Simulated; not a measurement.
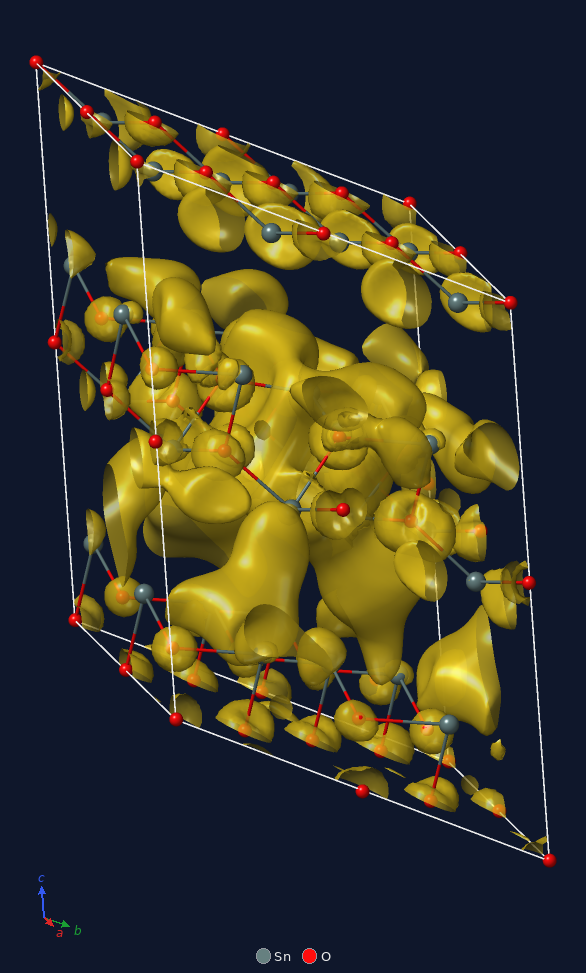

*An oxygen vacancy in SnO (64-site supercell, relaxed). Density of the Kohn–Sham states between +0.56 and +0.76 eV from the Fermi level (set midway between the highest filled and lowest empty level), scaled to one electron: yellow surface at 0.0015 1/Å³, in the supercell (defect at the centre) seen slightly off an axis.*

Host space group Pmn2_1; k mesh 1×1×1 (Γ alone, too coarse to place levels well against the band edges), Gaussian smearing of 0.05 eV; spin-polarised. The host cell comes from a database of computed structures, not from a measurement. The defect started at one place with small seeded moments; other sites and spin states weren't tried.

Level of theory: DFT PBE, scalar-relativistic, plane waves, PAW.

In a PAW calculation such maps are meaningful between the atoms, not at the nuclei.

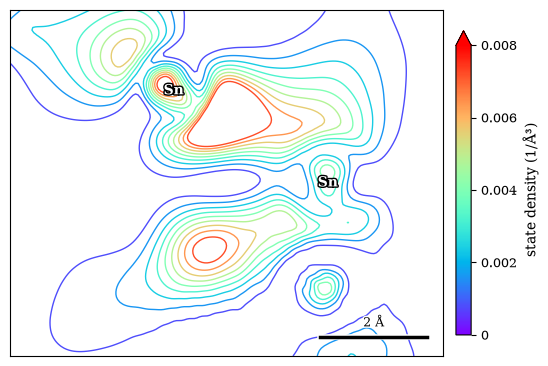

Also shown: a map on a plane through the defect site (centre) and two of its neighbours; periodic copies of the defect may show near the edges.

Question: Describe this state.

Answer: The summed density of these states is partly localised: about 30 % of it stands above the even share that like atoms far from the site hold, and about 25 % lies on the three atoms within 2.0 Å of the site, out of 63. The largest shares are on two Sn atoms 2.0 Å from the site (15 % together) and one Sn atom 1.9 Å from the site (under 10 %). Shares are sums over atomic cells sized by the Bader volumes. Projected on a minimal set of atomic orbitals, a measure other than the cells, its character is Sn 5p (70 %), O 2p (20 %) and O 2s (10 %). The window holds 4 spin-orbitals, empty. The perfect supercell's gap on this k mesh is 1.9 eV (semilocal functionals narrow gaps, and a coarse mesh can miss the band edges).

Run times: 44 s (state densities), 5.8 s (perfect supercell) and 100 s (neutral defect), on 8 threads of Arm Neoverse V1, on a shared host.
